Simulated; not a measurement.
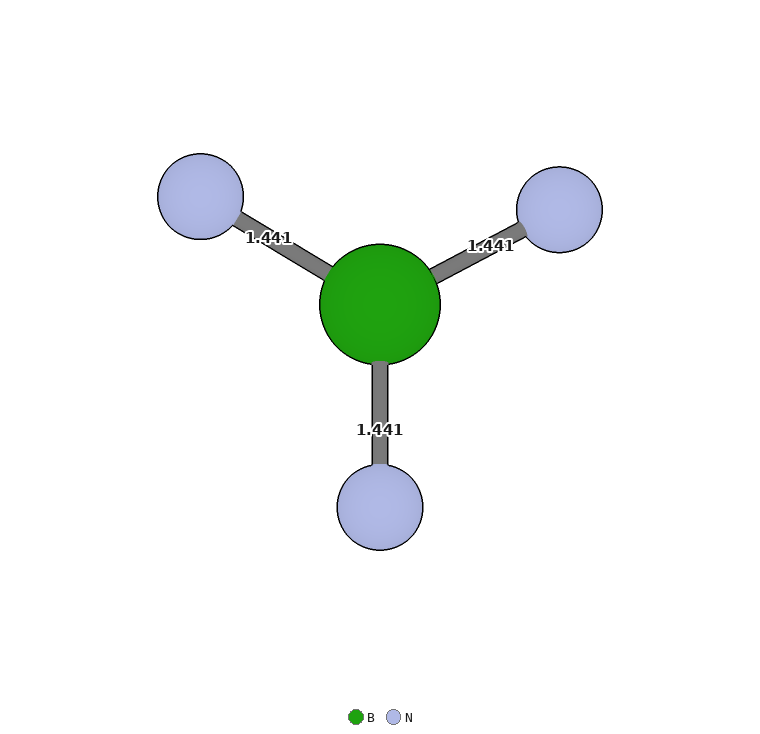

The surroundings of site B2 (at 0.333, 0.667, 0.000) in BN (P-6m2, No. 187), with bond lengths in Å.

The cell is taken from coordinates from a relaxation at fixed volume with DFT PBE+D3(BJ), scalar-relativistic, plane waves, PAW.

```xyz
4
Lattice="2.4967 0.0000 0.0000 -1.2483 2.1622 0.0000 0.0000 0.0000 6.0491" Properties=species:S:1:pos:R:3 pbc="T T T"
B     0.0000    0.0000    3.0245
B     0.0000    1.4415    0.0000
N     0.0000    0.0000    0.0000
N     1.2483    0.7207    3.0245
```

Bond valence s = exp((R0 − d)/b), R0 fitted to published crystal structures with b = 0.37 Å; R0 in Å: B3+–N 1.483.

Q: Calculate the bond-valence sum of B2 from the bonds drawn.

A: 3 × 1.120 = 3.36 v.u., against a formal valence of 3: overbonded (bonds short for this ion) by 0.36.

Q: And over the whole structure?

A:
```csv
site,"x, y, z",formal valence,bond-valence sum,difference
B1,"0.000, 0.000, 0.500",+3,3.48,0.48
B2,"0.333, 0.667, 0.000",+3,3.48,0.48
N1,"0.000, 0.000, 0.000",−3,3.48,0.48
N2,"0.667, 0.333, 0.500",−3,3.48,0.48
```

These sums include all anions within 5 Å. The global instability index (root mean square of the differences over all atoms) is 0.48 v.u.: above 0.2, which by the usual rule of thumb marks a strained structure, or a parameter that doesn't suit the bond. Cells relaxed with PBE tend to have slightly long bonds, which would lower such sums; a cell held at other lengths needn't follow.

Time and hardware: the PBE+D3(BJ) fixed-volume relaxation behind this (4 atoms in its input) took 17 s of wall time on one thread of Arm Neoverse V1. Command: `dft run input.yaml --threads 1 --pin off --max-ram 2560MiB --backend cpu --events-out ev --progress --plain --runs-dir out`. The host was shared, and the program was a development build.
